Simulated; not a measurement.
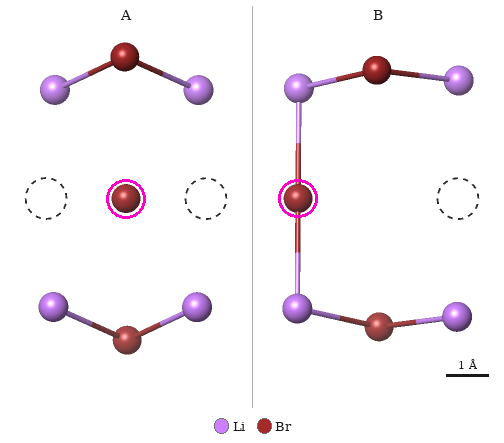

A vacancy jump of bromine in LiBr (Fm-3m phase), in a cell of charge +1 (on a uniform background) with 15 atoms, whose images lie 7.8 Å apart. One frame is the relaxed vacancy; in the other the neighbouring Br atom (ringed) was set half-way along its jump of 3.90 Å and all atoms were relaxed in the symmetry of that start. Dashed circles mark empty sites. Style: ball-and-stick. Shown: the slice 3.8 Å thick through the jump, out to 5.1 Å from its middle, across the jump.

These are results of DFT PBE, scalar-relativistic, plane waves, PAW, not measurements. Set-up: plane-wave cutoff 420 eV; k-point mesh 4 × 4 × 4; occupations gaussian; smearing width 0.05 eV; no spin polarisation; atoms relaxed in a fixed cell; force threshold 0.02 eV/Å.

### Which frame is the half-way one, and how far apart are the two in energy?

Frame A is the half-way start after relaxation. It lies 0.38 eV above the relaxed vacancy. The atom stays half-way, on the straight line. The symmetry of the start was kept and can hold it there, so for a path with one hump at the middle this is the barrier or an upper bound to it. There it has 2 Li as nearest neighbours, the closest at 2.35 Å. The gap on the mesh is 3.84 eV with the relaxed vacancy and 4.12 eV half-way.

Limits of the set-up: the periodic images lie only 7.8 Å apart, so the values are limited by the cell's size; the cell is charged, on a uniform background, and energies carry no finite-size correction.

Run times: of two of the runs behind this (PBE relaxation; inputs of 15 atoms), the shorter took 9.8 s of wall time and the longer 36 s, on 4 threads of Arm Neoverse V2. Launch command: `dft run input.yaml --threads 4 --pin off --max-ram 9216MiB --backend cpu --events-out ev --progress --plain --runs-dir out`. The hosts were shared, and the program was a development build.
